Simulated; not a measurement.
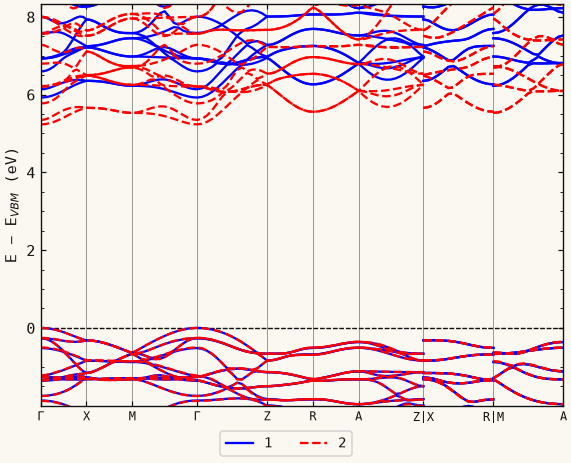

Band structures of rutile-type CaCl2, space group P4_2/mnm (No. 136), 6 atoms in the cell (a = 6.405 Å, c = 4.184 Å (tetragonal axes)), by two methods on the same cell. Each is counted from its own valence-band top.

> Which curve is which? The methods: r2SCAN, PBEsol.

1 is r2SCAN; 2 is PBEsol. r2SCAN gives a gap of 5.92 eV along the path and PBEsol gives a gap of 5.23 eV along the path.

Settings. r2SCAN: built-in PAW, no spin polarisation, no spin-orbit coupling, 4×4×7 k mesh, 500 eV cutoff, Fermi-Dirac smearing of 0.05 eV. PBEsol: built-in PAW, no spin polarisation, no spin-orbit coupling, 4×4×7 k mesh, 420 eV cutoff, Fermi-Dirac smearing of 0.05 eV.

The PAW data sets were made with another functional. LDA, GGA and most meta-GGA functionals understate gaps. The cell comes from a database of computed structures, and whether it is the stable form of this composition wasn't checked.

Wall-clock times with 6 atoms in the input: PBEsol band structure, 47 s; r2SCAN band structure, 92 s. They ran on 2 threads of Intel Xeon at 2.5 GHz (Skylake/Cascade Lake). The times give a sense of scale, and aren't a controlled comparison. The hosts were shared, so the times are rough. The program was a development build.
